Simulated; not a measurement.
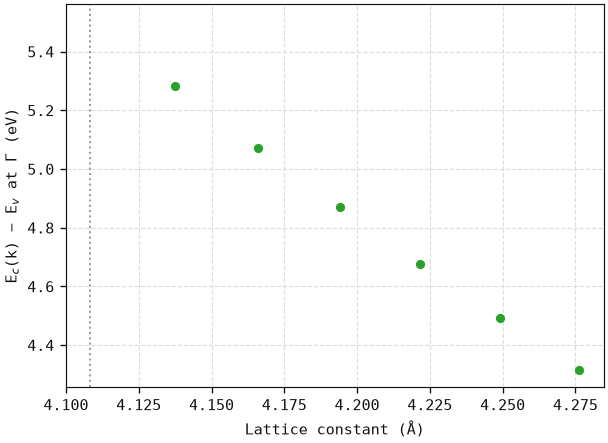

Lowest conduction level at Γ, counted from the valence-band top at Γ. One run is left out (dotted line).

System: rocksalt MgO, space group Fm-3m (No. 225), 2 atoms in the primitive cell. The cell is scaled uniformly. Method: PBE, built-in PAW, no spin polarisation, no spin-orbit coupling, 11×11×11 k mesh, 420 eV cutoff.

```
       cell  Γ (eV)
a = 4.137 Å    5.28
a = 4.166 Å    5.07
a = 4.194 Å    4.87
a = 4.222 Å    4.68
a = 4.249 Å    4.49
a = 4.276 Å    4.32
```

### Estimate the values at a = 4.108 Å.

A fit through the other points against the logarithm of the volume gives 5.48 eV at Γ (a straight line). The run itself gives 5.50 eV, within 0.02 eV of the estimate.

### What is the deformation potential dE/d ln V?

A straight line against ln V has a slope of −9.9 eV at Γ.

LDA, GGA and most meta-GGA functionals understate gaps. The cell is a database's computed one. A mesh with an odd division misses points of the zone boundary, where a smaller gap can lie.

Run times: 7 timed runs behind this (PBE single point; inputs of 2 atoms) took 0.96 to 2.7 s of wall time each (median 1.3 s), on one thread of Intel Xeon at 2.3 GHz. The hosts were shared with other jobs. The program was a development build.
